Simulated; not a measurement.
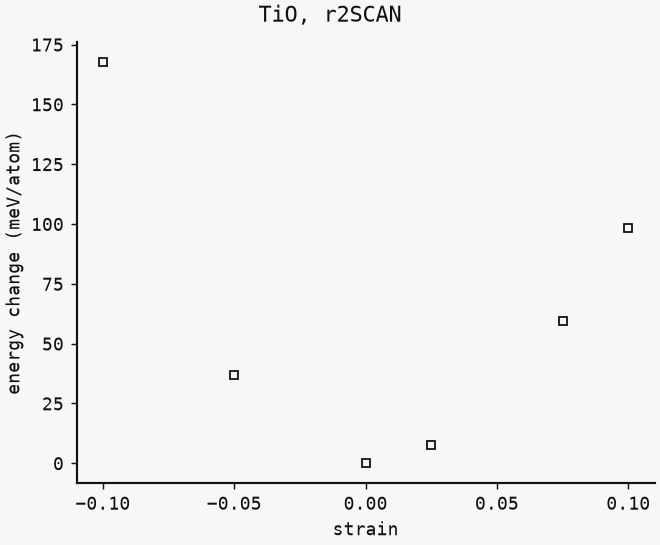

The picture above shows the energy change against strain for TiO, space group P6_3/mmc (No. 194).

The given structure:
```yaml
crystal:
  lattice:
    - [2.86342, 0.00000, 0.00000]
    - [-1.43171, 2.47980, 0.00000]
    - [0.00000, 0.00000, 5.57054]
  atoms:
    - { symbol: Ti, position: [0.33333, 0.66667, 0.25000] }
    - { symbol: Ti, position: [0.66667, 0.33333, 0.75000] }
    - { symbol: O, position: [0.00000, 0.00000, 0.00000] }
    - { symbol: O, position: [0.00000, 0.00000, 0.50000] }
```

Computed with an electronic-structure code: homogeneous strain of a crystal along one Voigt pattern with engineering shear, fractional coordinates fixed, by plane-wave density functional theory with PAW datasets, free energies less that of the undisturbed cell, pressure positive in compression; scalar-relativistic. Level: r2SCAN+U, no spin polarisation.

```csv
setting,value
wave cutoff,500 eV
k mesh,12×12×6
occupations,Gaussian
smearing width,0.03 eV
k shift,"(0, 0, 0) (mesh steps)"
start,relaxed
strain pattern,"(1, 0, 0, 0, 0, 0) (xx yy zz yz xz xy with engineering shear)"
```

From this curve and the settings, what does the calculation give for the tensile stress summed over the strain pattern, pressure and gap on the k mesh at the same points?

The tensile stress summed over the strain pattern rises from −61.0 GPa at strain −0.100 to 27.0 GPa at 0.100, and changes sign near 0.000. The pressure falls from 30.8 GPa at strain −0.100 to −14.2 GPa at 0.100, and changes sign near 0.000. The gap on the k mesh is closed at 5 of the 6 points and is largest, 0.109 eV, at 0.000.

| strain | tensile stress summed over the strain pattern (GPa) | pressure (GPa) | gap on the k mesh (eV) |
| --- | --- | --- | --- |
| −0.100 | −61.0 | 30.8 | 0.000 |
| −0.050 | −25.5 | 12.8 | 0.000 |
| 0.000 | 0.0 | 0.0 | 0.109 |
| 0.025 | 9.6 | −4.9 | 0.000 |
| 0.075 | 22.9 | −11.9 | 0.000 |
| 0.100 | 27.0 | −14.2 | 0.000 |

Limits of the calculation: bands overlap; narrow smearing for a metal; no spin polarisation, a magnetic state may lie lower.

Cost: 6 of the runs behind this (r2SCAN+U single point; inputs of 4 atoms) took 40 to 83 s of wall time each (median 71 s), on one thread of Intel Xeon at 2.5 GHz (Skylake/Cascade Lake). Launch command: `dft run input.yaml --threads 1 --pin off --max-ram 2560MiB --backend cpu --events-out ev --progress --plain --runs-dir out`. The hosts were shared, and the program was a development build.
